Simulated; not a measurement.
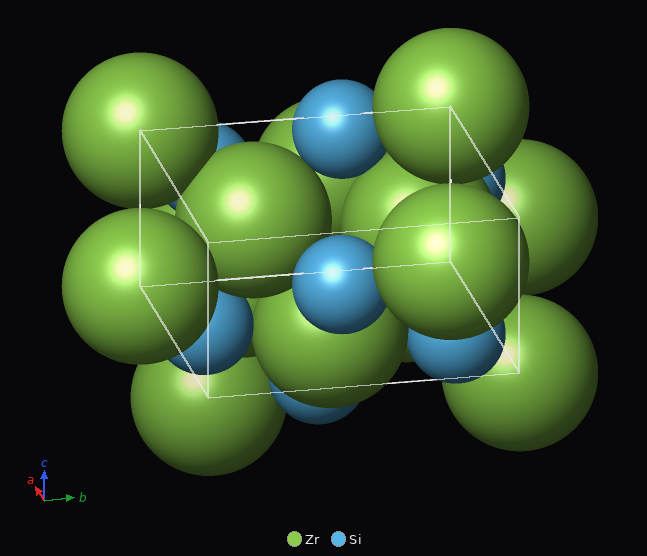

The image is a space-filling drawing of a crystal, viewed from a general direction. The wireframe shows the conventional unit cell. Cell: a = 7.103 Å, b = 7.103 Å, c = 3.714 Å, α = 90.00°, β = 90.00°, γ = 90.00°.

What does the picture show?

It has the composition Zr$_{3}$Si$_{2}$. The atoms follow space group P4/mbm (No. 127); the Bravais lattice is primitive tetragonal. In the cell are 6 Zr, 4 Si, which makes 2 formula units.

The structure was taken from a structure listed in the Materials Project. Earlier steps of the study may have refined or changed the cell and positions. An electronic-structure calculation with the program was run on it.

Run time: a run of the PBEsol single point behind this (10 atoms in its input) needed 20 s (wall time) on 2 threads of AMD EPYC (Zen 3), with a peak memory of 0.58 GiB. The host was shared with other jobs. The program was a development build.
